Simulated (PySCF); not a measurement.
**A series of single points on HgTe**

System: HgTe (F-43m, 2 atoms in the cell).
Method: Kohn-Sham DFT of a periodic cell in Gaussian orbitals, LDA, DZVP-MOLOPT-SR/GTH-PBE, no spin polarisation (PySCF 2.14.0).

The 7 runs differ only in the geometry, by an even scaling of the cell at fixed fractional positions. The structure derives from an entry of the Crystallography Open Database.

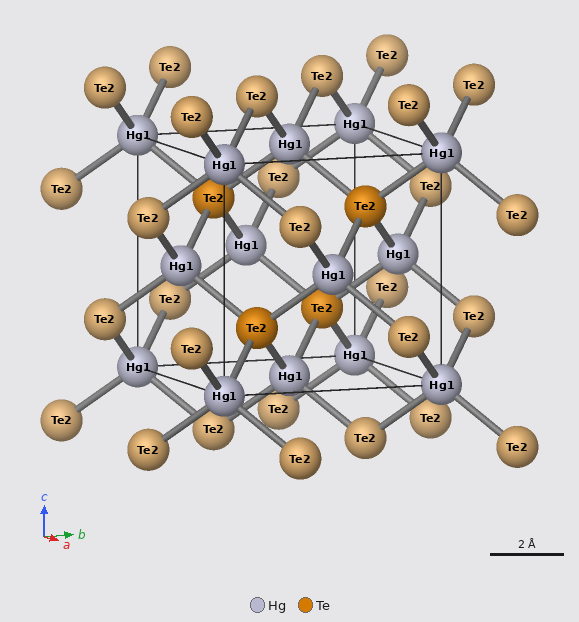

Figure 1. The structure of run 4 (ball-and-stick view of the cell 4 times as large as that of the calculation, set on its symmetry axes, seen slightly off an axis; neighbours outside the cell are drawn fainter; atoms are numbered from 1 in the order of the input). An atom can appear more than once, as a periodic image.

**Input of run 4**
```python
import json
import numpy as np
from pyscf.pbc import gto, scf, dft, df
from pyscf.pbc.tools import pyscf_ase
from ase.spacegroup import crystal

atoms = crystal(['Hg', 'Te'], [[0.0, 0.0, 0.0], [0.25, 0.25, 0.25]],
                spacegroup=216, setting=1, cellpar=[6.429, 6.429, 6.429, 90.0, 90.0, 90.0], primitive_cell=True)  # F-43m: Hg 4a, Te 4c
cell = pyscf_ase.cell_from_ase(atoms)
cell.basis = {'Hg': 'DZVP-MOLOPT-SR-GTH-q12', 'Te': 'DZVP-MOLOPT-SR-GTH-q6'}
cell.pseudo = {'Hg': 'GTH-PBE-q12', 'Te': 'GTH-PBE-q6'}
cell.ke_cutoff = 90  # hartree
cell.exp_to_discard = 0.02
cell.precision = 1e-08
cell.space_group_symmetry = True
cell.symmorphic = False
cell.max_memory = 5880  # MB
cell.verbose = 4
cell.build()

res = {}
kpts = cell.make_kpts([3, 3, 3], space_group_symmetry=True, time_reversal_symmetry=True)
cell.space_group_symmetry = False  # the mesh holds the operations; no search on the supercells of the integral code
mf = dft.KRKS(cell, kpts, xc='LDA_X,LDA_C_PW')
mf = mf.multigrid_numint()
mf = mf.smearing(sigma=0.00183747, method='fermi')  # hartree
mf.conv_tol = 1e-07
mf.max_cycle = 60

atoms.calc = pyscf_ase.PySCF(method=mf)
print('ASE energy = %.8f eV' % atoms.get_potential_energy())
mf = atoms.calc.method_scan
res.update(converged=bool(mf.converged), e_tot=mf.e_tot, nelec=cell.nelectron, nao=cell.nao, mesh=list(map(int, cell.mesh)), a=cell.lattice_vectors().tolist(), coords=cell.atom_coords().tolist(),
           mo_energy=[np.real(x).tolist() for x in mf.mo_energy], mo_occ=[np.real(x).tolist() for x in mf.mo_occ])
res.update(e_free=mf.e_free, e_zero=mf.e_zero)
res.update(kpts=kpts.kpts_scaled_ibz.tolist(), weights=kpts.weights_ibz.tolist())
res['parts'] = {k: float(np.real(v)) for k, v in mf.scf_summary.items() if np.isscalar(v)}
json.dump(res, open('results.json', 'w'))
if not mf.converged:
    raise SystemExit('SCF not converged')

print('levels (eV)')
for i, kp in enumerate(res['kpts'][:40]):
    print('k %7.4f %7.4f %7.4f  ' % tuple(kp), ' '.join('%.3f' % (x * 27.211386) for x in res['mo_energy'][i][:14]))

mf = mf.to_khf()  # unfold to the whole mesh
kpts = mf.kpts
# Mulliken populations
dm, s = np.asarray(mf.make_rdm1()), np.asarray(mf.get_ovlp())
sites = cell.aoslice_by_atom()[:, 2:]
tot = np.einsum('kij,kji->i', dm, s).real / len(kpts)
res['mulliken'] = [cell.atom_charge(i) - tot[a0:a1].sum() for i, (a0, a1) in enumerate(sites)]
print('Mulliken charges', np.round(res['mulliken'], 5))
res['done'] = True
json.dump(res, open('results.json', 'w'))
```

Command:
```bash
OMP_NUM_THREADS=4 python -u run.py > log
```

Lattice vectors (Å) and fractional positions of run 4:
```
   0.000000    3.214500    3.214500
   3.214500    0.000000    3.214500
   3.214500    3.214500    0.000000
Hg  0.000000  0.000000  0.000000
Te  0.250000  0.250000  0.250000
```

Run 6 has the same physical settings and fractional positions; its lattice vectors (Å) are:
```
   0.000000    3.256801    3.256801
   3.256801    0.000000    3.256801
   3.256801    3.256801    0.000000
```

**Results, with one run withheld**

```csv
run,volume per atom (Å³),"free energy per atom, from the lowest run given (meV)"
1,31.223,111.85
2,31.887,79.33
3,32.551,53.20
4,33.215,32.79
5,33.880,17.47
6,34.544,?
7,35.208,0.00
```

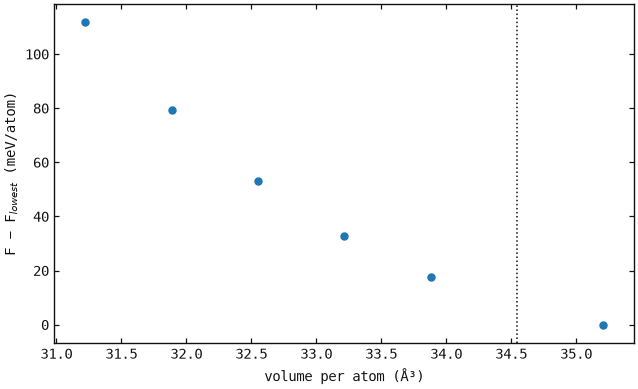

Figure 2. Free energy per atom of the runs given; the dotted line marks run 6.

Estimate the energy of run 6 from the others.

A cubic polynomial in V^(−2/3) (the Birch–Murnaghan form), fitted to the 6 runs given, misses them by at most 0.01 meV per atom. With x = V^(−2/3) − 0.09729 Å⁻², it reads F = 40.201 + 15162 x + 1.3635e+06 x² + 7.751e+06 x³ (meV per atom). At run 6 it gives 6.70 meV per atom, and the run itself gives 6.70. The fit has no minimum inside this range.

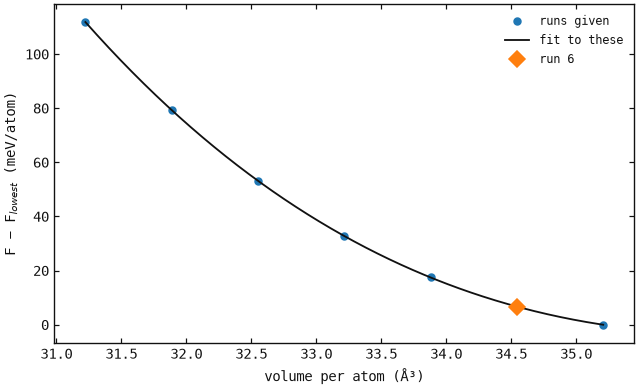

Figure 3. The fit and the withheld run.

**Output, shortened to warnings, some set-up lines, iterations and results (run 6)**
```
k-points in IBZ                         weights
k-points in IBZ                         weights
k-points in IBZ                         weights
[...]
cycle= 1 E= -49.1657195117909  delta_E= 0.0669  |g|= 0.551  |ddm|= 9.57
cycle= 2 E= -49.1676941726629  delta_E= -0.00197  |g|= 0.535  |ddm|= 4.95
cycle= 3 E= -49.1827271460316  delta_E= -0.015  |g|= 0.0879  |ddm|= 2.53
cycle= 4 E= -49.1831027553112  delta_E= -0.000376  |g|= 0.00261  |ddm|= 0.296
cycle= 5 E= -49.1831030949923  delta_E= -3.4e-07  |g|= 0.000113  |ddm|= 0.00861
cycle= 6 E= -49.1831030956026  delta_E= -6.1e-10  |g|= 9.01e-06  |ddm|= 0.000345
    sigma = 0.00183747  Optimized mu = 0.22308821134  entropy = 0.141451732225
nelec by numeric integration = 18.000000000003038
    Total E(T) = -49.1831030956028  Free energy = -49.1833630089172  E0 = -49.18323305226
Extra cycle  E= -49.1831030956028  delta_E= -1.56e-13  |g|= 1.02e-05  |ddm|= 4.77e-05
converged SCF energy = -49.1831030956028
ASE energy = -1338.34040400 eV
levels (eV)
k  0.0000  0.0000  0.0000   -5.838 -1.230 -1.230 -1.230 -0.707 -0.707 5.310 6.036 6.036 6.036 10.114 10.114 10.114 14.256
k -0.0000 -0.0000  0.6667   -5.427 -1.132 -1.132 -0.903 -0.697 -0.697 1.643 5.242 5.242 6.829 10.897 10.897 11.959 14.753
k  0.0000  0.6667  0.0000   -5.427 -1.132 -1.132 -0.903 -0.697 -0.697 1.643 5.242 5.242 6.829 10.897 10.897 11.959 14.753
k  0.0000  0.6667  0.3333   -5.124 -1.054 -0.986 -0.764 -0.691 -0.290 0.647 3.005 4.385 8.262 10.599 12.592 12.928 13.531
k  0.0000  0.6667  0.6667   -5.284 -1.114 -0.989 -0.989 -0.676 -0.651 1.682 4.186 4.186 7.913 8.614 13.178 13.374 13.374
k  0.6667  0.0000  0.0000   -5.427 -1.132 -1.132 -0.903 -0.697 -0.697 1.643 5.242 5.242 6.829 10.897 10.897 11.959 14.753
k  0.6667  0.0000  0.3333   -5.124 -1.054 -0.986 -0.764 -0.691 -0.290 0.647 3.005 4.385 8.262 10.599 12.592 12.928 13.531
k  0.6667  0.0000  0.6667   -5.284 -1.114 -0.989 -0.989 -0.676 -0.651 1.682 4.186 4.186 7.913 8.614 13.178 13.374 13.374
k  0.6667  0.3333  0.0000   -5.124 -1.054 -0.986 -0.764 -0.691 -0.290 0.647 3.005 4.385 8.262 10.599 12.592 12.928 13.531
k  0.6667  0.3333  0.3333   -5.124 -1.054 -0.986 -0.764 -0.691 -0.290 0.647 3.005 4.385 8.262 10.599 12.592 12.928 13.531
k  0.6667  0.3333  0.6667   -5.124 -1.054 -0.986 -0.764 -0.691 -0.290 0.647 3.005 4.385 8.262 10.599 12.592 12.928 13.531
k  0.6667  0.6667  0.0000   -5.284 -1.114 -0.989 -0.989 -0.676 -0.651 1.682 4.186 4.186 7.913 8.614 13.178 13.374 13.374
k  0.6667  0.6667  0.3333   -5.124 -1.054 -0.986 -0.764 -0.691 -0.290 0.647 3.005 4.385 8.262 10.599 12.592 12.928 13.531
k  0.6667  0.6667  0.6667   -5.427 -1.132 -1.132 -0.903 -0.697 -0.697 1.643 5.242 5.242 6.829 10.897 10.897 11.959 14.753
Mulliken charges [-0.33464  0.33464]
```

Notes: Points of doubt noted for this run: coarse mesh. Spin–orbit coupling is left out, which matters for Hg. The k-point mesh is coarse for a cell of this size, so the results may not be converged.

Run times: 7 timed runs behind this (inputs of 2 atoms) needed 5.8 to 6.7 min of wall time each (median 6.1 min), on 4 threads of Intel Xeon at 2.5 GHz (Skylake/Cascade Lake). The hosts were shared, so the times are rough.
